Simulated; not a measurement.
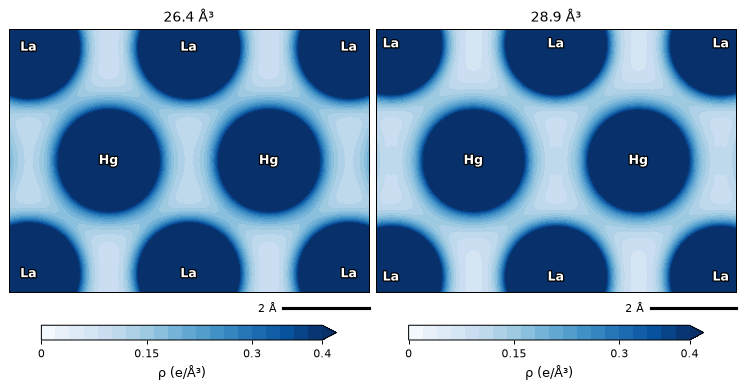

LaHg. The valence charge density (pseudo) of cells scaled evenly to different volumes (given per atom above each panel), on the (101̄) plane of each (indices in the axes of the cell below), at one length scale and on one colour scale.

Computed without spin polarisation.

All numbers below come from DFT PBE, scalar-relativistic, plane waves, PAW.

The largest cell:

```cif
data_structure
_symmetry_space_group_name_H-M 'P 1'
_symmetry_Int_Tables_number 1
_cell_length_a 3.8640
_cell_length_b 3.8640
_cell_length_c 3.8640
_cell_angle_alpha 90.000
_cell_angle_beta 90.000
_cell_angle_gamma 90.000
_cell_volume 57.69
loop_
_atom_site_label
_atom_site_type_symbol
_atom_site_fract_x
_atom_site_fract_y
_atom_site_fract_z
_atom_site_occupancy
La1 La 0.50000 0.50000 0.50000 1
Hg1 Hg 0.00000 0.00000 0.00000 1
```

| volume (Å³/atom) | La–Hg contact in the plane (Å) | ρ at its midpoint (e/Å³) | pressure (GPa) | 
| --- | --- | --- | --- |
| 26.42 | 3.250 | 0.170 | 8.4 | 
| 27.32 | 3.286 | ? | ? | 
| 28.85 | 3.346 | 0.146 | 2.1 | 

Estimate the missing row, and compare with the calculation.

Answer. Over the known rows ln ρ falls by 1.59 per Å of La–Hg distance (the line through the two), which gives 0.161 e/Å³ at 3.286 Å; the calculation gives 0.160 e/Å³. For the pressure, a straight line in volume between the neighbouring rows gives 6.1 GPa; the calculation gives 5.7, lower because pressure rises ever faster on compression.

Run times: 3 timed runs behind this (PBE single point; inputs of 2 atoms) took 5.2 to 6.5 s of wall time each, on one thread (processor not recorded). Launch command: `dft run input.yaml --threads 1 --pin off --max-ram 2560MiB --backend cpu --events-out ev --progress --plain --runs-dir out`. The program was a development build.
